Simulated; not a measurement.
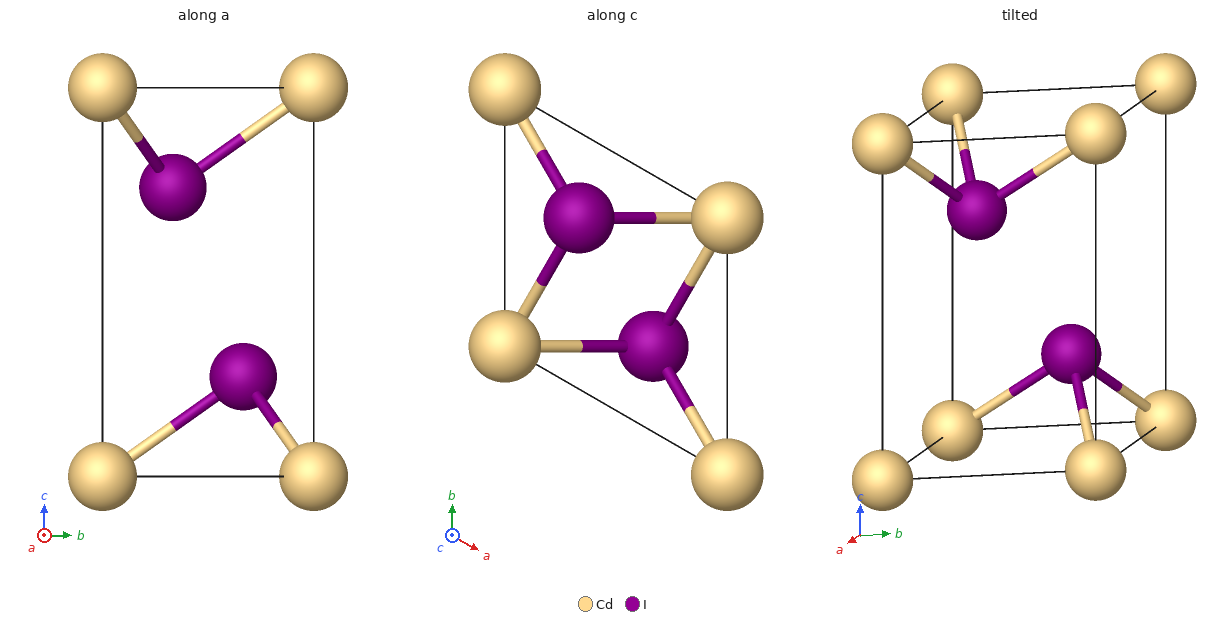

This ball-and-stick model is shown along the a axis, along the c axis and slightly off an axis. The conventional unit cell is drawn as a box. Cell: a = 4.203 Å, b = 4.203 Å, c = 6.704 Å, α = 90.00°, β = 90.00°, γ = 120.00°.

- The stoichiometry is CdI2.
- Space group: P-3m1 (No. 164). Lattice: primitive hexagonal.
- Its structure type: cadmium iodide (CdI₂, 1T) type.
- Counting shared atoms by their share gives 1 Cd, 2 I, or 3 atoms.
- The coordination shell of Cd holds six I in an octahedral arrangement at about 3.0 Å. Each I atom has three Cd in a trigonal pyramidal arrangement at about 3.0 Å around it.
- The contacts within bonding distance build CdI2 layers parallel to (001).

It goes back to a structure listed in the Materials Project. It was relaxed with DFT r2SCAN, scalar-relativistic, plane waves, PAW under a constraint or pressure on the cell, so some stress remains.

Timing: the run behind this (3 atoms in its input) took 2.8 min of wall time on one thread (processor not recorded). The program was a development build.
